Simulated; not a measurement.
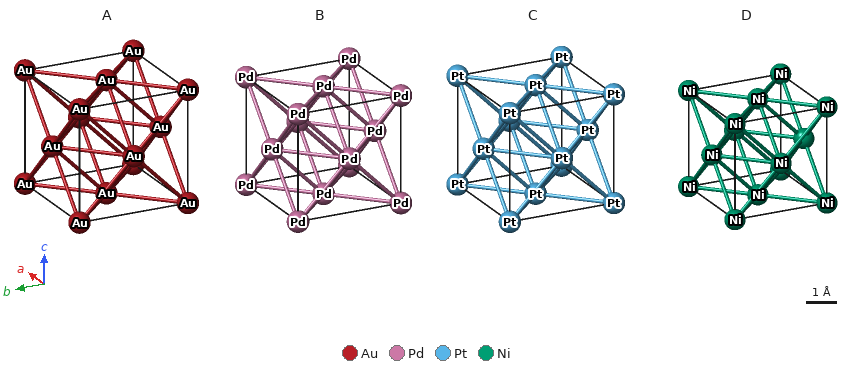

One structure type (space group Fm-3m for the parent) with different elements on its sites, each relaxed in cell and atoms to zero pressure (within 0.1 GPa). A ball-and-stick model of the conventional cell (4 times the calculation's cell), seen from a free direction. Lengths and directions refer to the drawn axes.

Level of theory: DFT PBEsol, scalar-relativistic, plane waves, PAW. Set-up: plane-wave cutoff 420 eV; occupations gaussian; smearing width 0.1 eV. The k-mesh is chosen for each cell (18×18×18, 20×20×20). Spin polarisation is switched on in some of the runs only.

Q: Give the formulas, and rank the crystals by volume per atom, smallest first.

A: D = Ni (10.4 Å³), B = Pd (14.5 Å³), C = Pt (15.0 Å³), A = Au (17.0 Å³).

Time and hardware: 4 of the runs behind this (PBEsol cell relaxation) took 7.7 to 33 s of wall time each, on one thread of Arm Neoverse V1 or Intel Xeon Platinum 8488C (Sapphire Rapids). The hosts were shared, so the times are rough. The program was a development build.
